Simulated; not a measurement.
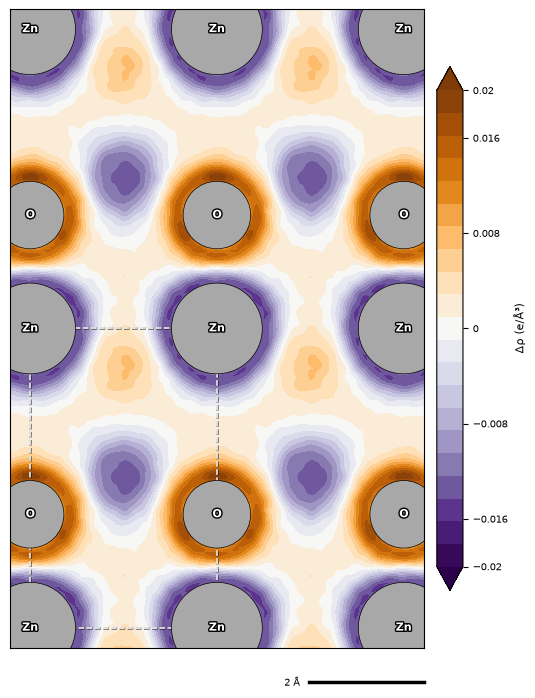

ZnO. Difference of the valence pseudo-densities of two functionals at the same geometry, on the (100) plane of the calculation cell: r2SCAN less BLYP.

Both computed with an electronic-structure code (plane waves, PAW), on the same k-point mesh. Grey discs cover the atomic cores.

Question: Where does the change of functional move the electrons?

Answer: Against BLYP, r2SCAN gives less density around Zn (−0.011 e/Å³ on average at 1.0 Å from the nucleus), more density around O (+0.015 e/Å³ on average at 0.7 Å from the nucleus) and a change of −0.006 e/Å³ at the midpoint of Zn–O.

Of two timed runs behind this (inputs of 4 atoms), the shorter took 3 s of wall time and the longer 3.8 s, on 2 threads of Intel Xeon 6975P-C (Granite Rapids). The hosts were shared with other jobs. The program was a development build.
